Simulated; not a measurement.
SiO2

Input file:

```
crystal:
  lattice:
    - [4.1551517022, 0.0, 0.0]
    - [0.0, 4.1551517022, 0.0]
    - [0.0, 0.0, 2.6613102772]
  atoms:
    - { symbol: Si, position: [0.5, 0.5, 0.4948145843] }
    - { symbol: Si, position: [0.0, 0.0, 0.0051854157] }
    - { symbol: O, position: [0.6655294275, 0.7233211713, -0.0023473963] }
    - { symbol: O, position: [0.1655294275, 0.7766788287, 0.5023473963] }
    - { symbol: O, position: [0.3344705725, 0.2766788287, -0.0023473963] }
    - { symbol: O, position: [0.8344705725, 0.2233211713, 0.5023473963] }
basis:
  ecutwfc: 520.0
kpoints:
  mp_grid: { grid: [6, 6, 8] }
hamiltonian:
  xc: lda
  pseudopotentials: { kind: paw, paw: { folder: soft_1 } }
scf:
  occupations: { method: gaussian, width: 0.05 }
output:
  forces: true
  stress: true
  eigenvalues: true
  write_density: true
  write_potential: true
  elf: true
  volumetric_format: npy
```

Launched as:

```sh
dft run input.yaml --threads 2 --pin off --max-ram 4096MiB --backend cpu --events-out ev --progress --plain --runs-dir out
```

Below, planes, directions and counts refer to the conventional cell (a = 4.16 Å, b = 4.16 Å, c = 2.66 Å, α = 90.00°, β = 90.00°, γ = 90.00°).

Space group P2₁2₁2; a point of a scan over the structure, not its minimum; a cell that goes back to a database of computed crystals (as listed there, or changed since), not necessarily the ambient phase; not relaxed (largest force 0.6 eV/Å); computed pressure about −3 GPa in this cell; PAW files of the earlier set (soft_1).

Method: DFT LDA, scalar-relativistic, plane waves, PAW.

### What can the converged valence pseudo-density and electron localisation function tell about the bonding?

Si–O (1.76 Å): ρ at the midpoint is about 0.97 e/Å³; the ELF peaks at about 0.85 between the atoms.
Si–O (1.80 Å): the density is about 0.85 e/Å³ at the midpoint; the ELF peaks at about 0.85 between the atoms.

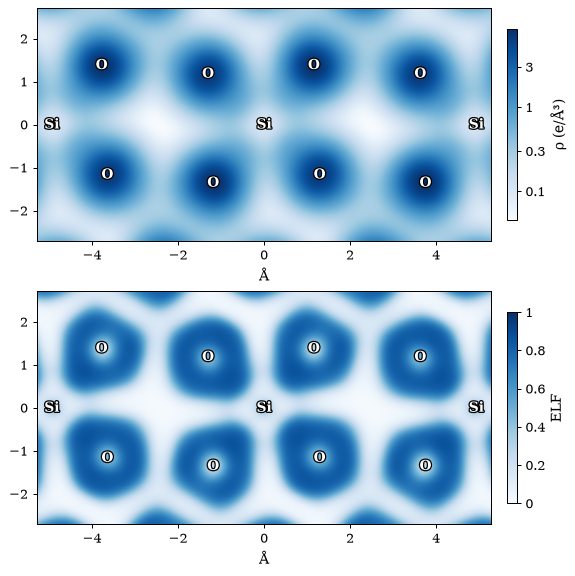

Computed valence pseudo-density and electron localisation function on the (111) plane of the conventional cell, in this order. 

The density is the valence pseudo-density of a PAW calculation; it isn't the true density close to the nuclei.

Time and hardware: the LDA single point behind this (6 atoms in its input) took 13 s on 2 threads of Arm Neoverse N1, with a peak memory of 0.38 GiB. The host was shared with other jobs. The program was a development build.
